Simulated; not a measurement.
```yaml
crystal:
  lattice:
    - [4.35531, 0.00000, 0.00000]
    - [-2.17766, 3.77181, 0.00000]
    - [0.00000, 0.00000, 5.60702]
  atoms:
    - { symbol: Sn, position: [0.33333, 0.66667, 0.25000] }
    - { symbol: Sn, position: [0.66667, 0.33333, 0.75000] }
    - { symbol: Au, position: [0.00000, 0.00000, 0.00000] }
    - { symbol: Au, position: [0.00000, 0.00000, 0.50000] }
```

Space group P6₃/mmc.

These are results of DFT r2SCAN, scalar-relativistic, plane waves, PAW, not measurements.

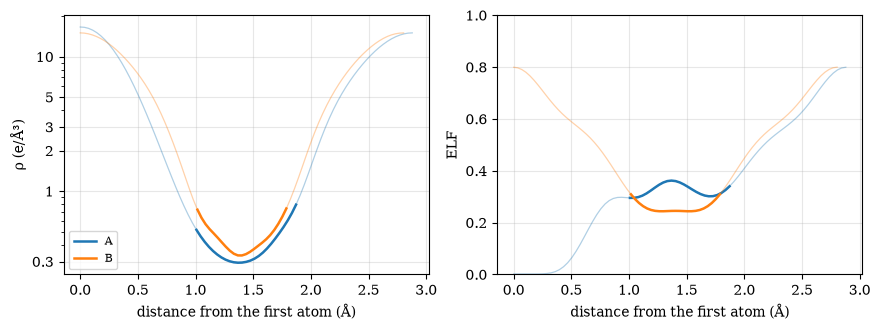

SnAu. Valence charge density (pseudo) and ELF along straight lines between neighbouring atoms. Thin, pale parts lie inside the atomic spheres.

In a PAW calculation such maps are meaningful between the atoms, not at the nuclei.

Question: Which curve belongs to which contact (Au–Au and Sn–Au)? The first atom named is at distance zero.

Answer: Curve A: Sn–Au (2.88 Å): ρ at the midpoint is about 0.3 e/Å³; the ELF is about 0.35 at the midpoint. Curve B: Au–Au (2.80 Å): ρ is about 0.33 e/Å³ halfway; the ELF is about 0.25 at the midpoint; no shared electron pair shows on this line.

Run time: a run of the r2SCAN cell relaxation behind this (4 atoms in its input) took 4.4 min on one thread of Arm Neoverse V1, with a peak memory of 0.75 GiB. The command was `dft run input.yaml --threads 1 --pin off --max-ram 2560MiB --backend cpu --events-out ev --progress --plain --runs-dir out`. The host was shared, so the time is rough. The program was a development build.
